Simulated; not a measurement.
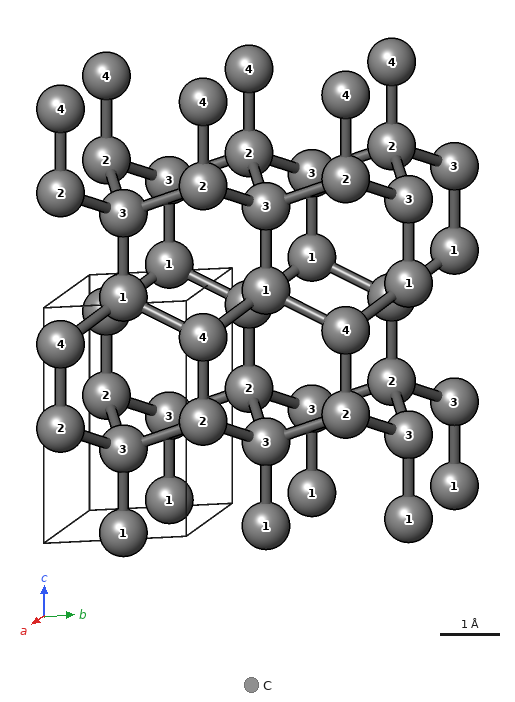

*The structure (ball-and-stick view of the cell of the calculation, repeated 2 × 3 × 2, seen slightly off an axis; atoms are numbered from 1 in the order of the input).*

**C: single-point calculation**

The run: single-point calculation of C (P6₃/mmc, 4 atoms in the cell). Method and program: DFT, LDA, plane waves, PAW, PAW set soft_1, no spin polarisation.

The structure derives from an entry of the Crystallography Open Database. Some settings of this run were made unusual or wrong on purpose. Figures and captions count atoms from 1; the log counts them from 0 in places.

Log:
```
Warning: [file] the record states the generating functional pbe (its physics header spells it `PBE`), which answers neither for hamiltonian.xc's functional nor for the lda family's — results may be inconsistent (PPs are generated against a specific XC)
Engine: dft, aarch64-unknown-linux-gnu
Pseudopotentials: kind: paw
Pseudopotential: C, paw, valence charge 4, recommended cutoff 420 eV (normal), [file]
Functional definition: SPW92
  exchange = slater_x
  correlation = pw_c
Crystal: 4 atoms, lattice volume = 22.085 Å³
Basis set: ecut = 520 eV, 585 PW (Γ)
Bands: 12, of which v1, the nominal top of the filled ones, is band 8 counted from 1 (7 counted from 0)
Symmetry: 24 space group operations
Space group: P63/mmc (ITA 194), of the structure as read, at distance tolerance 2.8e-5 Å
k-points: 76 of 864
Non-local potential: C, projectors of the file, l = 0: 2, l = 1: 2, l = 2: 1
PAW form: soft (Blöchl's): semilocal exchange-correlation on the pseudo side does not see the compensation charge
PAW frozen core: C, regenerated for the run's functional, and the local potential with it (the file was generated under x = pbe(κ = 0.804, μ = 0.2195149727645171), c = pbe(β = 0.06672455060314922))
PAW one-centre angular grid: C, 110 points (default); XC on 64 Gauss nodes
Initial density: superposition of atomic densities (chi_scale 0.1, normalization cell)
Initial wavefunctions: pseudopotential atomic-orbital guess
Functional: x = slater, c = lda
SCF iter   1: F=—  HF=-973.134897 eV  |F-HF|=—  |Δ(HF+E_count)|=         —  Δρ=1.46e-1  dr2=3.35e0  ethr=3.10e-3  ⟨swp⟩=5.3  Hψ=4868  notcnv=0
SCF iter   2: F=—  HF=-971.855237 eV  |F-HF|=—  |Δ(HF+E_count)|=    1.28e0  Δρ=4.60e-2  dr2=3.55e-1  ethr=3.10e-3  ⟨swp⟩=3.0  Hψ=2713  notcnv=0
SCF iter   3: F=—  HF=-971.704915 eV  |F-HF|=—  |Δ(HF+E_count)|=   1.50e-1  Δρ=1.67e-2  dr2=4.63e-2  ethr=2.22e-3  ⟨swp⟩=2.1  Hψ=1847  notcnv=0
SCF iter   4: F=—  HF=-971.684828 eV  |F-HF|=—  |Δ(HF+E_count)|=   2.01e-2  Δρ=6.14e-3  dr2=6.19e-3  ethr=2.89e-4  ⟨swp⟩=2.1  Hψ=1918  notcnv=0
SCF iter   5: F=—  HF=-971.682149 eV  |F-HF|=—  |Δ(HF+E_count)|=   2.68e-3  Δρ=2.24e-3  dr2=8.22e-4  ethr=3.87e-5  ⟨swp⟩=2.0  Hψ=1891  notcnv=0
SCF iter   6: F=—  HF=-971.681793 eV  |F-HF|=—  |Δ(HF+E_count)|=   3.56e-4  Δρ=8.16e-4  dr2=1.10e-4  ethr=5.14e-6  ⟨swp⟩=2.0  Hψ=1535  notcnv=0
SCF iter   7: F=—  HF=-971.681745 eV  |F-HF|=—  |Δ(HF+E_count)|=   4.78e-5  Δρ=2.98e-4  dr2=1.46e-5  ethr=6.85e-7  ⟨swp⟩=2.0  Hψ=1520  notcnv=0
SCF iter   8: F=—  HF=-971.681738 eV  |F-HF|=—  |Δ(HF+E_count)|=   6.73e-6  Δρ=1.09e-4  dr2=1.95e-6  ethr=9.13e-8  ⟨swp⟩=2.0  Hψ=1528  notcnv=0
SCF iter   9: F=—  HF=-971.681738 eV  |F-HF|=—  |Δ(HF+E_count)|=   8.42e-7  Δρ=3.97e-5  dr2=2.60e-7  ethr=1.22e-8  ⟨swp⟩=2.0  Hψ=1520  notcnv=0
SCF iter  10: F=-971.681737 eV  HF=-971.681737 eV  |F-HF|=2.36e-8  |Δ(HF+E_count)|=   1.12e-7  Δρ=1.45e-5  dr2=3.46e-8  ethr=6.25e-10  ⟨swp⟩=5.3  Hψ=4479  notcnv=0
SCF 1 converged in 10 iterations: F = -971.681737 eV  dr2 = 3.46e-8
  greatest PAW one-centre occupation: 0.645 electrons in one spin orbital (limit 2), on the C atom at site 3 (counted from 0), in its partial waves of l = 0
```

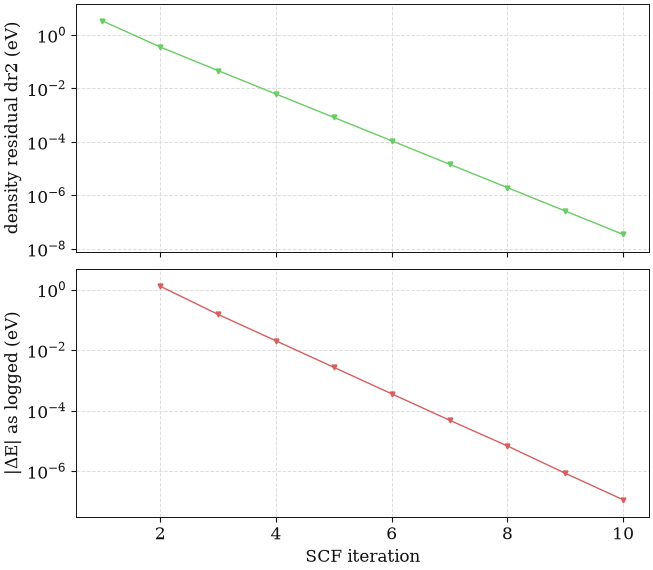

*Convergence of the self-consistent field: density residual dr2 and size of the energy change against the SCF iteration.*

The residual falls at every step.

```
SCF converged after 10 iterations
Stability not checked: this state was not tested for a lower state beside it, because the mixer in use, unlike msr1, does not test its closes by its own steps (another_mixer; see scf.mixing.algorithm and scf.lower_state_search)
Free energy (F): -971.681737 eV
Harris-Foulkes:  -971.681737 eV  (|F-HF|=2.36e-8)
Internal energy: -971.681737 eV  (E = F + TS)
E sigma→0 (E₀):  -971.681737 eV
Fermi energy:    15.277828 eV
--- Per-component energies (eV) ---
  E_band       = 72.267924
  E_kinetic    = 362.777188
  E_local      = -221.268848  (includes V_loc(G=0)·N_el)
  E_nonlocal   = 96.347069
  E_hartree    = 52.280819
  E_xc         = -190.273580
  E_vxc        = -235.661783  (∫ρ·V_xc dr)
  E_paw        = -370.290422  (= ΣΔE_a)
  E_vpaw       = -34.489871  (= ΣTr[D̂ρ^β])
  E_aug_tail   = 0.000003  (compensation charges beyond the density's cutoff)
  E_ewald      = -701.505297
  E_core_change = 0.251330  (= ΣΔE_core)
  E_smearing   = -0.000000  (= −TS)
  E_closure    = 0.000000  (closes the sum)
  Σ components = -971.681737   (vs F -971.681737, Δ=0.00e0)
--- Forces (eV/Å), atoms counted from 1 ---
  atom   1  C     -0.00000000    -0.00000000    -3.00749747
  atom   2  C      0.00000000     0.00000000    -3.00749747
  atom   3  C     -0.00000000    -0.00000000     3.00749747
  atom   4  C      0.00000000     0.00000000     3.00749747
  max |Σ_I F_I| component: 4.44e-16 eV/Å
--- Stress (GPa, compression-positive) ---
       -1.439664      -0.000000       0.000000
       -0.000000      -1.439664      -0.000000
        0.000000      -0.000000       5.320126
  P = ⅓ Tr σ = 0.8136 GPa (8.136 kbar)
--- Band table (eV; the first three rows and the last of 76) ---
  k-point 0: bands = ["-8.1311", "-2.1264", "-0.6226", "10.9055", "10.9055", "12.1250", "14.5604", "14.5604", "18.3656", "18.3656", "20.4999", "22.6441"]
  k-point 1: bands = ["-7.9411", "-3.5164", "1.0726", "11.0662", "11.0662", "11.1739", "14.1129", "14.1129", "18.8529", "18.8529", "20.9160", "22.6088"]
  k-point 2: bands = ["-7.3728", "-5.1327", "3.5821", "8.9536", "11.5364", "11.5364", "13.1990", "13.1990", "19.9158", "19.9158", "21.6491", "22.3646"]
  k-point 75: bands = ["0.1663", "0.1663", "1.4668", "1.4668", "4.2939", "4.2939", "9.0344", "9.0344", "22.1159", "22.1159", "22.2771", "22.2771"]
```

The run was set up as follows.

Input:
```yaml
crystal:
  lattice:
    - [2.4831064202, 0.0, 0.0]
    - [-1.2415532101, 2.1504332402, 0.0]
    - [0.0, 0.0, 4.1359115932]
  atoms:
    - { symbol: C, position: [0.3333333333, 0.6666666667, 0.0715298787] }
    - { symbol: C, position: [0.6666666667, 0.3333333333, 0.5715298787] }
    - { symbol: C, position: [0.3333333333, 0.6666666667, 0.4284701213] }
    - { symbol: C, position: [0.6666666667, 0.3333333333, 0.9284701213] }
basis:
  ecutwfc: 520.0
kpoints:
  mp_grid: { grid: [12, 12, 6] }
hamiltonian:
  xc: lda
  pseudopotentials: { kind: paw, paw: { folder: soft_1 } }
scf:
  occupations: { method: gaussian, width: 0.05 }
  mixing: { algorithm: anderson, beta: 1.0, ndim: 1, preconditioner: none }
  max_iter: 100
output:
  forces: true
  eigenvalues: true
  stress: true
```

Launched with:
```bash
dft run input.yaml --threads 1 --pin off --max-ram 2048MiB --backend cpu --events-out ev --progress --plain --runs-dir out
```

What the run reported:

| quantity | value |
| --- | --- |
| outcome | converged |
| space group (tolerance 0.01 Å) | P6₃/mmc (194) |
| electrons treated | 16 |
| free energy | −971.6817 eV |
| Fermi energy | 15.278 eV |
| gap on the k-point mesh | 1.43 eV |
| pressure | 0.81 GPa |
| largest force (length of the vector) | 3.007 eV/Å |
| hardware | 1 thread of Arm Neoverse V1, 24 GiB of memory available, shared host |
| wall time | 2 s |
| peak memory | 0.26 GiB |

Remarks:

A setting was made wrong on purpose: mixing far too strong (`scf.mixing`). It hardly changed the energy here: the run converged to that of the sound run within 1 meV per atom. The program warns: the PAW datasets were made with another functional.
